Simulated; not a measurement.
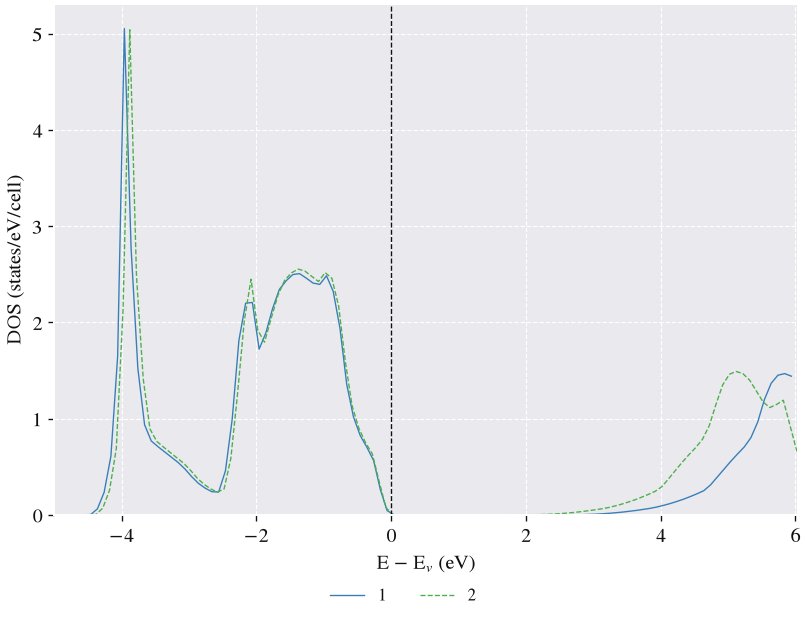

Total densities of states of CdS, space group F-43m (No. 216), 2 atoms in the cell, by two methods on the same cell. Each is counted from its own valence-band top.

### Which curve is which? The methods: PBE0, HSE06.

1 is PBE0; 2 is HSE06. PBE0 gives a gap of 2.68 eV and HSE06 gives a gap of 2.04 eV.

Settings. PBE0: DFT PBE0, scalar-relativistic, plane waves, PAW, no spin polarisation, 6×6×6 k mesh, 420 eV cutoff, Gaussian smearing of 0.02 eV. HSE06: DFT HSE06, scalar-relativistic, plane waves, PAW, no spin polarisation, 6×6×6 k mesh, 420 eV cutoff.

Run times: two timed runs behind this (inputs of 2 atoms) took 2.1 min of wall time each, on 2 threads of Arm Neoverse V2. The hosts were shared, so the times are rough. The program was a development build.
